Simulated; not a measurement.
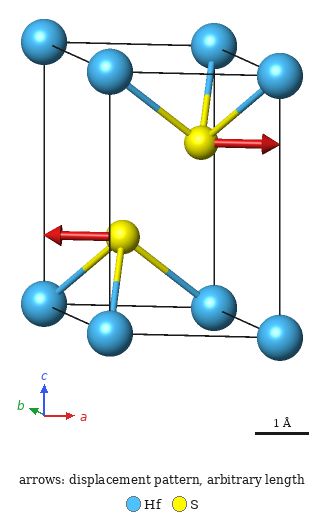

One vibrational mode of crystalline HfS2 relaxed at 25 GPa at the zone centre. Displacements are drawn as red arrows; their common scale and sign are arbitrary. The picture is a ball-and-stick view of the cell of the calculation, seen slightly off an axis.

These are results of DFT LDA, scalar-relativistic, plane waves, PAW, not measurements. Set-up: plane-wave cutoff 420 eV; k-point mesh 12 × 12 × 8; occupations fermi dirac; smearing width 0.15 eV; target pressure 25 GPa; no spin polarisation.

The frequencies depend somewhat on the k-mesh and the smearing.

Q: Give the symmetry, activity and frequency of this mode.

A: This is the E_g mode (doubly degenerate; one member of the set is drawn) at 35.5 meV, optical level 2 of 4, counted from below, Raman-active by symmetry. The Hf atoms stay at rest; all motion is along a; atoms of one kind move against one another, with no net shift of their sublattice.

Cost: the LDA phonon run behind this took 2.7 min of wall time on one thread of Arm Neoverse V1, with a peak memory of 1.3 GiB. The host was shared with other jobs. The program was a development build.
